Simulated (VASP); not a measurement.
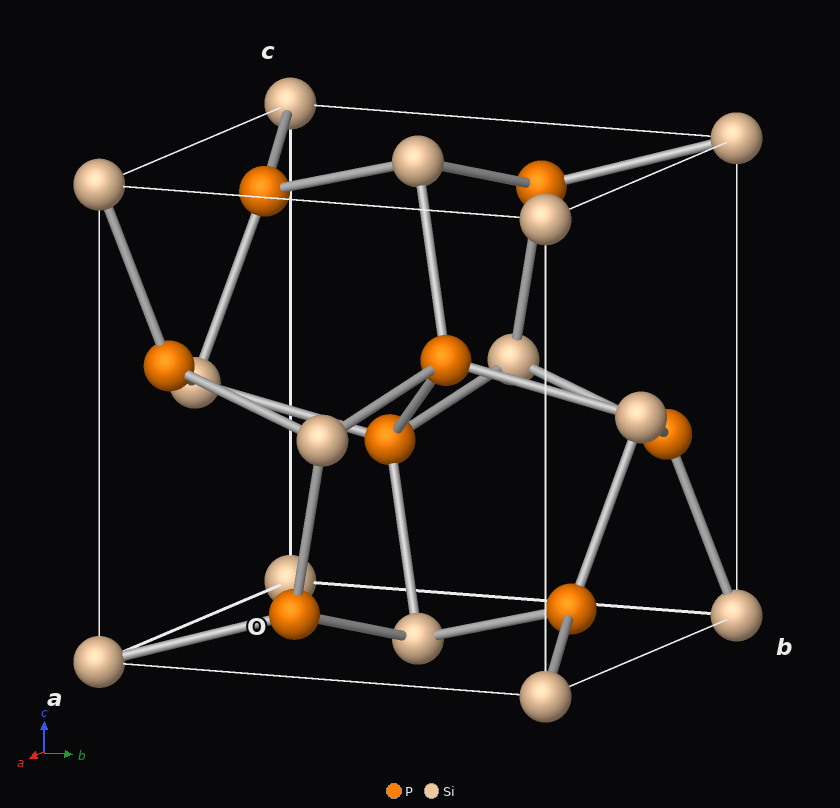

Crystal: SiP2, an entry of the Crystallography Open Database, as set up for an electronic-structure calculation. One unit cell is drawn above. Geometry calculated from the standardised cell; symmetry tolerance 0.002 Å.

```yaml
crystal:
  lattice:
    - [5.68100, 0.00000, 0.00000]
    - [0.00000, 5.68100, 0.00000]
    - [0.00000, 0.00000, 5.68100]
  atoms:
    - { symbol: P, position: [0.39047, 0.10953, 0.89047] }
    - { symbol: P, position: [0.10953, 0.89047, 0.39047] }
    - { symbol: P, position: [0.89047, 0.39047, 0.10953] }
    - { symbol: P, position: [0.60953, 0.60953, 0.60953] }
    - { symbol: P, position: [0.60953, 0.89047, 0.10953] }
    - { symbol: P, position: [0.89047, 0.10953, 0.60953] }
    - { symbol: P, position: [0.10953, 0.60953, 0.89047] }
    - { symbol: P, position: [0.39047, 0.39047, 0.39047] }
    - { symbol: Si, position: [0.00000, 0.50000, 0.50000] }
    - { symbol: Si, position: [0.50000, 0.50000, 0.00000] }
    - { symbol: Si, position: [0.50000, 0.00000, 0.50000] }
    - { symbol: Si, position: [0.00000, 0.00000, 0.00000] }
```

**What is its point group?**

m-3 (Th), order 24, cubic system: four threefold axes, three twofold axes, three mirror planes, an inversion centre.

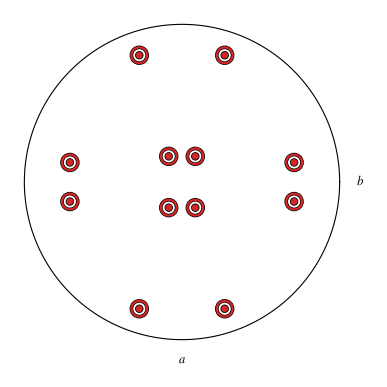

Stereographic projection: filled dots lie in the upper hemisphere, open rings in the lower. The poles are one general form. The c axis points at the viewer.

**What does this class allow?**

Class m-3 is centrosymmetric, so neither piezoelectric nor pyroelectric; it is not chiral. Its Laue class is m-3.

Cost: the PBE single point behind this (12 atoms in its input) took 44 s of wall time on one MPI rank of Intel Xeon 6975P-C (Granite Rapids). The command was `mpirun -np 1 vasp_std > vasp.out`. The host was shared with other jobs.
